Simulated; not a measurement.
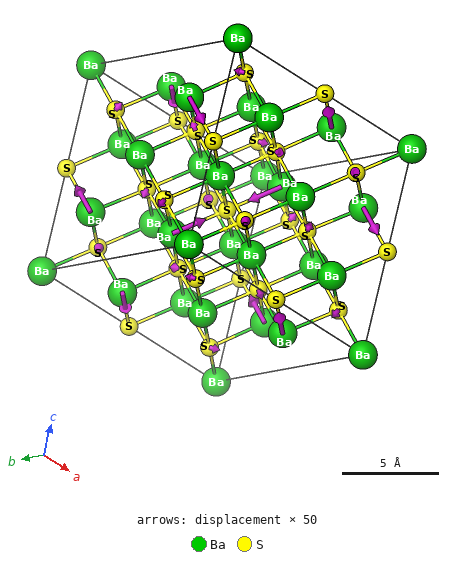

This is a relaxation of a defect cell of composition Ba16S15 (cell charge +1). The starting structure is drawn; purple arrows show the displacements, 50 times their true length.

A ball-and-stick model of the cell of the calculation, seen from a free direction.

Case: S vacancy (site b), charge +1, atoms relaxed at the host's cell.

Theory: DFT PBE, scalar-relativistic, plane waves, PAW. Settings: plane-wave cutoff 420 eV; k-point mesh 2 × 2 × 2; occupations gaussian; smearing width 0.01 eV; mesh shifted by (0.5, 0.5, 0.5); collinear spin; atoms relaxed in a fixed cell; force threshold 0.025 eV/Å; at most 45 steps.

Q: Which element moves most?

A: Barium: up to 0.040 Å, against 0.013 Å for sulfur.

Q: What did the optimiser do to the structure, and how much energy did it gain?

A: The energy falls by 35.1 meV per cell of the calculation in 1 accepted move (2 points after the start). The largest force component goes from 0.22 to 0.0046 eV/Å. The line search rejected the trial step at point 1 of the run, counted from 0. The largest moves, 0.040 Å, are those of Ba atoms. Largest moves by element: Ba 0.040 Å, S 0.013 Å. The cell stays as it was. Some distances before and after: Ba–S 3.155 → 3.115 Å, Ba–S 3.223 → 3.232 Å, Ba–S 3.207 → 3.199 Å. The run took 26 s on 4 threads of AMD EPYC 9R45 96-Core Processor (Zen 5) (shared host), peak memory 3.2 GiB.

Limits of the set-up: the cell is charged, on a uniform background, and energies carry no finite-size correction.
